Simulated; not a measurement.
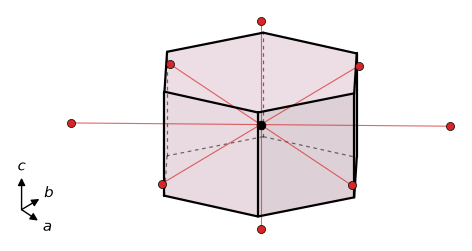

For TlBi₂, coordinates from a relaxation at a target pressure of 2 GPa with DFT PBE, scalar-relativistic, plane waves, PAW: the Wigner–Seitz cell of the crystal's lattice, with lines to the lattice points that define its faces. Symmetry computed with spglib at a tolerance of 0.002 Å; standard conventional cell.

a = 5.682 Å, b = 5.682 Å, c = 3.344 Å, α = 90.00°, β = 90.00°, γ = 120.00°; space group P6/mmm, No. 191.

What is the cell's combinatorial type?

Answer. A hexagonal prism: 8 faces (6 with 4 edges, 2 with 6 edges), 18 edges, 12 vertices. Its volume is that of the primitive cell, 93.5 Å³.

Which lattice vectors do the faces bisect?

Answer.
```tsv
example	length (Å)	faces	edges of each	area (Å²)
c	3.34	2	6	28.0
a + b	5.68	6	4	11.0
```

Time and hardware: the run behind this (3 atoms in its input) needed 56 s on one thread (processor not recorded). The program was a development build.
